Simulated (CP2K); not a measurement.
**Energy of BAs along an even scaling of the cell**

System: BAs (2 atoms in the cell).
Method: Kohn-Sham DFT of a periodic cell, LDA, GTH-PADE with UZH-TZVP basis, no spin polarisation (CP2K 2026.2).

The 6 runs differ only in the geometry, by an even scaling of the cell at fixed fractional positions. The structure derives from an entry of the Crystallography Open Database.

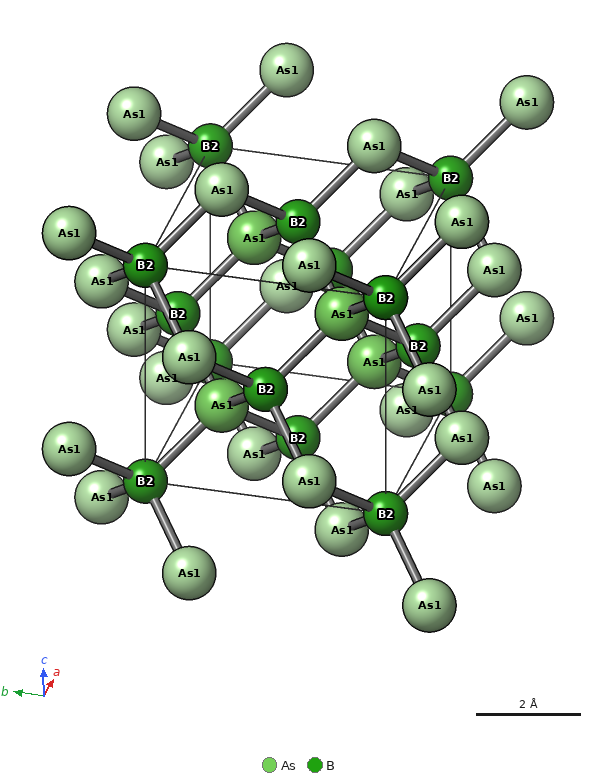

Figure 1. The structure of run 4 (ball-and-stick view of the cell 4 times as large as that of the calculation, set on its symmetry axes, seen at an oblique angle; neighbours outside the cell are drawn fainter; atoms are numbered from 1 in the order of the input).

### Input of run 4
```
&GLOBAL
  PROJECT bas_eos
  RUN_TYPE ENERGY_FORCE
  PRINT_LEVEL LOW
&END GLOBAL
&FORCE_EVAL
  METHOD QS
  STRESS_TENSOR ANALYTICAL
  &DFT
    BASIS_SET_FILE_NAME BASIS_MOLOPT_UZH
    POTENTIAL_FILE_NAME GTH_POTENTIALS
    WFN_RESTART_FILE_NAME previous-RESTART.kp
    &MGRID
      CUTOFF 450
      REL_CUTOFF 60
      NGRIDS 4
    &END MGRID
    &QS
      METHOD GPW
      EPS_DEFAULT 1.0E-9
    &END QS
    &KPOINTS
      SCHEME MONKHORST-PACK 10 10 10
      GAMMA_CENTERED T
      SYMMETRY T
      SYMMETRY_BACKEND SPGLIB
    &END KPOINTS
    &SCF
      SCF_GUESS RESTART
      EPS_SCF 1.0E-6
      MAX_SCF 100
      ADDED_MOS 10
      CHOLESKY OFF
      EPS_EIGVAL 1.0E-7
      &DIAGONALIZATION ON
        ALGORITHM STANDARD
      &END DIAGONALIZATION
      &MIXING ON
        METHOD BROYDEN_MIXING
        ALPHA 0.4
        BETA 1.5
        NBUFFER 8
      &END MIXING
      &SMEAR ON
        METHOD FERMI_DIRAC
        ELECTRONIC_TEMPERATURE 580.23
      &END SMEAR
    &END SCF
    &XC
      &XC_FUNCTIONAL
        &LDA_X
        &END LDA_X
        &LDA_C_PW
        &END LDA_C_PW
      &END XC_FUNCTIONAL
    &END XC
    &PRINT
      &KPOINTS ON
      &END KPOINTS
      &MULLIKEN ON
      &END MULLIKEN
      &MO ON
        ENERGIES T
        OCCUPATION_NUMBERS T
        &EACH
          QS_SCF 0
        &END EACH
        ADD_LAST NUMERIC
      &END MO
    &END PRINT
  &END DFT
  &SUBSYS
    &CELL
      ABC 3.4002196072 3.4002196072 3.4002196072
      ALPHA_BETA_GAMMA 59.9999999996 60.0000000003 60.0000000002
      PERIODIC XYZ
    &END CELL
    &COORD
      SCALED
      As  0.7500000000 0.7500000000 0.7500000000
      B   0.0000000000 0.0000000000 0.0000000000
    &END COORD
    &KIND As
      BASIS_SET TZVP-MOLOPT-PBE-GTH-q5
      POTENTIAL GTH-PADE-q5
    &END KIND
    &KIND B
      BASIS_SET TZVP-MOLOPT-PBE-GTH-q3
      POTENTIAL GTH-PADE-q3
    &END KIND
    &PRINT
      &ATOMIC_COORDINATES ON
      &END ATOMIC_COORDINATES
      &CELL ON
      &END CELL
      &SYMMETRY ON
      &END SYMMETRY
    &END PRINT
  &END SUBSYS
  &PRINT
    &FORCES ON
    &END FORCES
    &STRESS_TENSOR ON
    &END STRESS_TENSOR
  &END PRINT
&END FORCE_EVAL
```

Command:
```bash
OMP_NUM_THREADS=2 cp2k.psmp -i bas_eos.inp -o bas_eos.out
```

Run 3 has the same physical settings and fractional positions; its lattice vectors (Å) are:
```
   3.355178    0.000000    0.000000
   1.677589    2.905670    0.000000
   1.677589    0.968557    2.739492
```

### Results, with one run withheld

```tsv
run	volume per atom (Å³)	free energy per atom, from the lowest run given (meV)	pressure (GPa)	gap on the mesh (eV)
1	12.809	5.32	4.80	1.14
2	13.081	0.00	1.51	1.15
3	13.354	?	?	?
4	13.899	13.89	−6.54	1.20
5	14.171	26.89	−8.72	1.22
6	14.444	43.42	−10.68	1.23
```

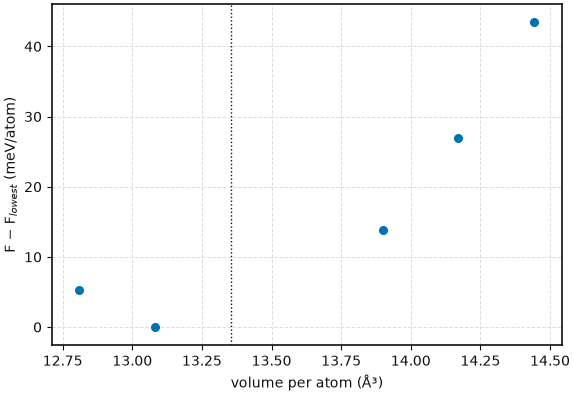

Figure 2. Free energy per atom of the runs given; the dotted line marks run 3.

Fit the runs given and predict run 3.

A cubic polynomial in V^(−2/3) (the Birch–Murnaghan form), fitted to the 5 runs given, misses them by at most 0.01 meV per atom. With x = V^(−2/3) − 0.17503 Å⁻², it reads F = 5.5766 − 3220.2 x + 4.1662e+05 x² + 96973 x³ (meV per atom). At run 3 it gives −0.01 meV per atom, and the run itself gives 0.01. The slope of the fit gives a pressure −dF/dV of −1.46 GPa there, and the run prints −1.45 GPa. The fit has its minimum at 13.217 Å³ per atom, where V d²F/dV² gives 144 GPa: the bulk modulus at this level, since symmetry fixes the shape and the positions. The gap on the mesh goes, without turning, from 1.14 eV in run 1 to 1.23 eV in run 6; run 3 has 1.17 eV. These are gaps of this functional on this mesh, which can miss the band edges; they aren't the measured gap.

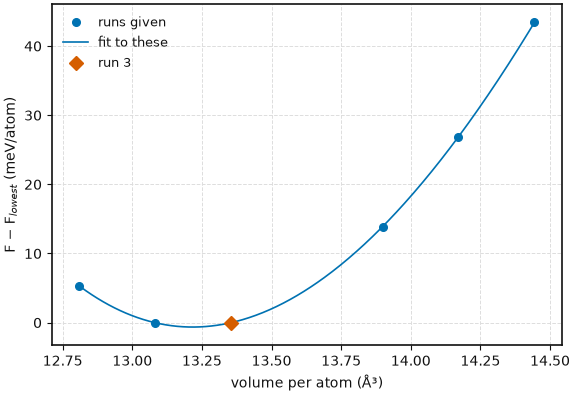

Figure 3. The fit and the withheld run.

### Some lines of the output (run 3)
```
[...]
 MO| Band gap:            0.170354 a.u.          4.635572 eV
 MO| Band gap:            0.203947 a.u.          5.549682 eV
 MO| Band gap:            0.203530 a.u.          5.538346 eV
 MO| Band gap:            0.191776 a.u.          5.218484 eV
 MO| Band gap:            0.185451 a.u.          5.046380 eV
 MO| Band gap:            0.201483 a.u.          5.482638 eV
 MO| Band gap:            0.203748 a.u.          5.544267 eV
 MO| Band gap:            0.205284 a.u.          5.586062 eV
 MO| Band gap:            0.207822 a.u.          5.655121 eV
 MO| Band gap:            0.195693 a.u.          5.325079 eV
 MO| Band gap:            0.185070 a.u.          5.036008 eV
 MO| Band gap:            0.205376 a.u.          5.588554 eV
 MO| Band gap:            0.201824 a.u.          5.491901 eV
 MO| Band gap:            0.234960 a.u.          6.393596 eV
```

Time and hardware: 6 timed runs behind this (LDA single point; inputs of 2 atoms) needed 12 to 14 s of wall time each (median 13 s), on 2 threads of Arm Neoverse V2. The hosts were shared with other jobs.
